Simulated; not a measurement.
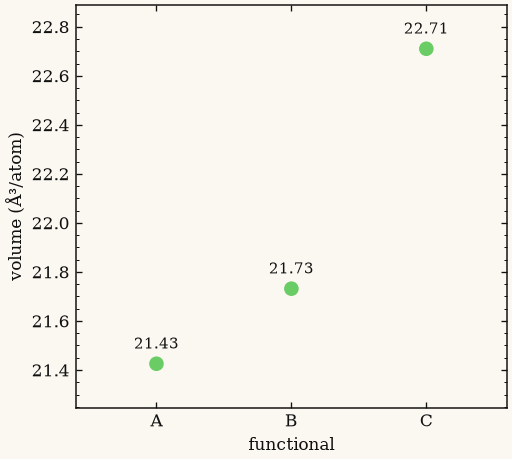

The picture above shows the volume by functional for BeTe, space group F-43m (No. 216). The labels are replaced by letters. In alphabetical order the cases are: LDA; PBE; PBE+D3(BJ).

Cell as given: a = 3.917 Å, b = 3.917 Å, c = 3.917 Å, α = 60.00°, β = 60.00°, γ = 60.00°; 2 atoms.

How it was computed, with an electronic-structure code: volume and cell lengths of one structure relaxed by several density functionals; plane waves with PAW datasets, Γ-centred k mesh. All runs: no spin polarisation.

occupations Gaussian; smearing width 0.02 eV.

The space group named is that of the starting cell.

Question: Which letter stands for which functional?

Answer: A: LDA (21.4 Å³/atom); B: PBE+D3(BJ) (21.7 Å³/atom); C: PBE (22.7 Å³/atom).

Time and hardware: 3 of the runs behind this (inputs of 2 atoms) took 8.3 to 9.1 s of wall time each, on one thread of Arm Neoverse V2. The hosts were shared, so the times are rough. The program was a development build.
